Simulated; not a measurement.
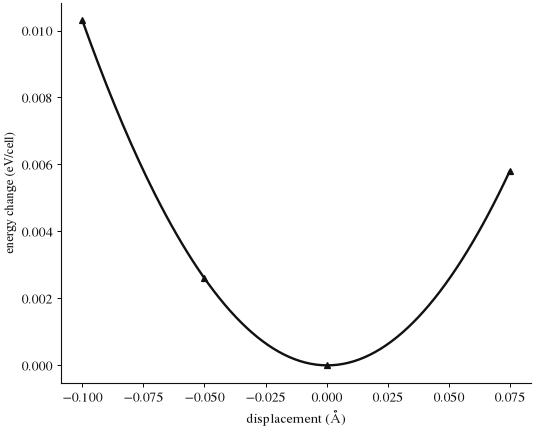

Plotted: energy change against displacement for BaSn₅, space group P6/mmm (No. 191).

The given structure:
```xyz
6
Lattice="5.3343 0.0000 0.0000 -2.6671 4.6196 0.0000 0.0000 0.0000 7.0571" Properties=species:S:1:pos:R:3 pbc="T T T"
Ba    0.0000    0.0000    3.5285
Sn    2.6671    1.5399    5.5719
Sn    0.0000    0.0000    0.0000
Sn    2.6671    1.5399    1.4852
Sn    0.0000    3.0798    1.4852
Sn    0.0000    3.0798    5.5719
```

How it was computed, with an electronic-structure code: all atoms of one element of a crystal moved along a line, all else fixed, by plane-wave density functional theory with PAW datasets, free energies less that of the undisturbed cell, pressure positive in compression; scalar-relativistic. Level: PBEsol, no spin polarisation.

wave cutoff 420 eV; k mesh 12×12×8; occupations Gaussian; smearing width 0.15 eV; k shift (0, 0, 0) (mesh steps); start relaxed; moved element Ba; direction (−0.5, −0.866, 0) (Cartesian unit vector).

From this curve and the settings, what does the calculation give for the force along the direction (sum over moved atoms) and pressure at the same points?

The force along the direction (sum over moved atoms) falls from 0.2059 eV/Å at displacement −0.100 Å to −0.1539 eV/Å at 0.075 Å, and changes sign near 0.000 Å. The pressure goes from 0.029 GPa at displacement −0.100 Å to 0.016 GPa at 0.075 Å, not monotonically, with a low of −0.001 GPa at 0.000 Å.

```
displacement (Å)  force along the direction (sum over moved atoms) (eV/Å)  pressure (GPa)
          -0.100                                                   0.2059           0.029
          -0.050                                                   0.1023           0.007
           0.000                                                   0.0000          -0.001
           0.075                                                  -0.1539           0.016
```

Run times: 4 of the runs behind this (PBEsol single point; inputs of 6 atoms) took 62 s to 4.9 min of wall time each, on one thread of Arm Neoverse V1. Launch command: `dft run input.yaml --threads 1 --pin off --max-ram 2560MiB --backend cpu --events-out ev --progress --plain --runs-dir out`. The hosts were shared with other jobs. The program was a development build.
